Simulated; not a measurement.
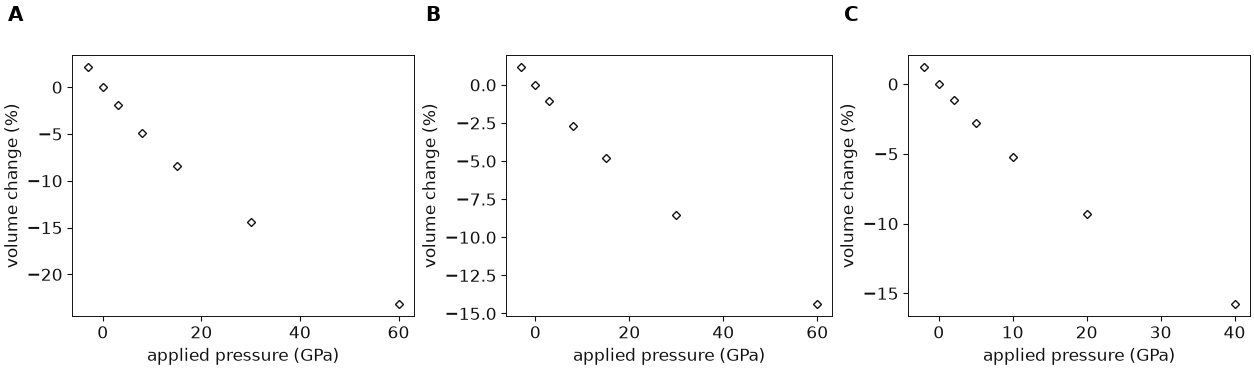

Each panel shows the volume change against applied pressure for one of these solids: BP, F-43m (No. 216), 11.5 Å³/atom; TiNb, Cmmm (No. 65), 16.9 Å³/atom; VRu, Pm-3m (No. 221), 13.1 Å³/atom.

How it was computed, with an electronic-structure code: volume, enthalpy and cell of a crystal along a series of hydrostatic pressures at zero temperature, keeping its symmetry; changes are against the given cell; the k mesh follows the cell and the gap; plane waves with PAW datasets, Γ-centred k mesh; energies extrapolated to zero smearing. Level: PBEsol, no spin polarisation.

Which panel belongs to which solid?

A is TiNb (volume change from −23.17 % to 2.14 %); B is VRu (volume change from −14.38 % to 1.16 %); C is BP (volume change from −15.77 % to 1.21 %).

For BP, limits of the calculation: a crossing between the sampled k points may be missed.

For VRu, limits of the calculation: structure snapped to symmetry.

Timing: 21 timed runs behind this (inputs of 2 atoms) took 3.5 to 57 s of wall time each (median 20 s), on one thread of Arm Neoverse V2 (where recorded). Some hosts were shared with other jobs. The program was a development build.
